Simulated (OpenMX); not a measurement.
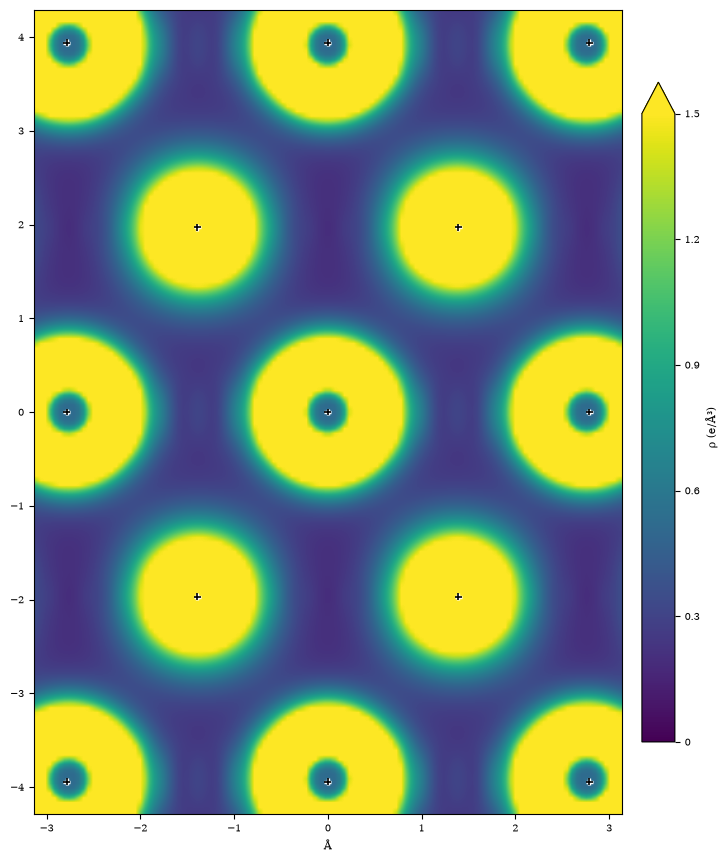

The valence charge density (pseudo) on a plane through atoms (crosses mark nuclei in the plane).

Computed with Kohn-Sham DFT of a periodic cell, PBE, OpenMX 2013 PBE set in OpenMX.

Candidates:
A. Ti, a = 2.83 Å, b = 4.57 Å, c = 4.57 Å, α = 120.00°, β = 90.00°, γ = 90.00°. Space group P1; a structure from a database of computed crystals, not necessarily the ambient phase; changed on purpose from its base cell (scf.criterion = 1.0e-10; atoms moved at random by about 0.1 A); not relaxed (largest force 0.9 eV/Å).
B. TaRu, a = 3.44 Å, b = 4.87 Å, c = 4.16 Å, α = 90.00°, β = 90.00°, γ = 90.00°. Space group Cmmm; a cell that goes back to a database of computed crystals (as listed there, or changed since), not necessarily the ambient phase; computed pressure about −16 GPa in this cell.
C. HfN, a = 2.79 Å, b = 2.79 Å, c = 2.79 Å, α = 90.00°, β = 90.00°, γ = 90.00°. Space group Pm-3m; a generated structure, not necessarily the stable one; computed pressure about 7 GPa in this cell.

Question: Which system is this?

Answer: Candidate C: HfN on the (101) plane of the conventional cell, which holds Hf and N. Hf–N (2.41 Å): the density is about 0.35 e/Å³ at the midpoint. Hf–Hf (2.79 Å): ρ is about 0.31 e/Å³ halfway.

Time and hardware: 3 timed runs behind this needed 84 s to 5.1 min of wall time each, on one thread of Arm Neoverse V1 or Intel Xeon Platinum 8488C (Sapphire Rapids). Launch command of the longest: `openmx HfN.dat -nt 1 > HfN.std`. The hosts were shared with other jobs.
